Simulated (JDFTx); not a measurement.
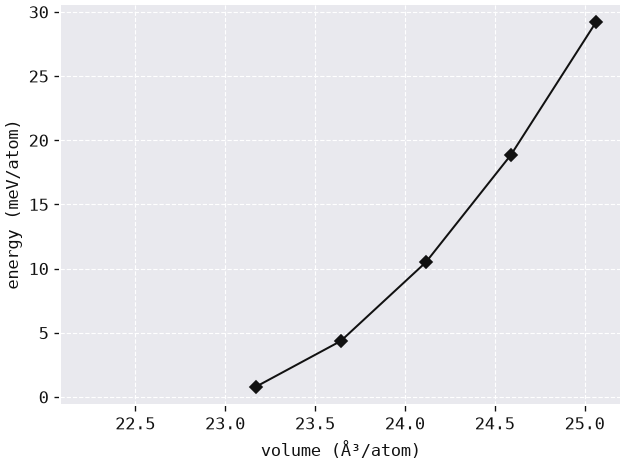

Plotted: energy against volume for AgBr, space group Fm-3m (No. 225).

Cell as given: a = 4.059 Å, b = 4.059 Å, c = 4.059 Å, α = 60.00°, β = 60.00°, γ = 60.00°; 2 atoms.

How it was computed, with JDFTx 1.7.0 (patched build): plane-wave DFT, no spin polarisation; energies at scaled volumes of the given cell, shape and fractions fixed, counted from the fit's minimum, third-order Birch-Murnaghan fit. Level: PBEsol.

```
       setting                                value
        k mesh                                8×8×8
   occupations                          Fermi–Dirac
smearing width                              0.05 eV
    potentials  PseudoDojo SR PBEsol 0.4.1 standard
   wave cutoff                              1116 eV
density cutoff                              8925 eV
```

The points at volume 22.23 Å³/atom and 22.70 Å³/atom are left out of the plot. What values does the calculation give there?

```tsv
volume (Å³/atom)	energy (meV/atom)
22.23	2.82
22.70	0.14
```
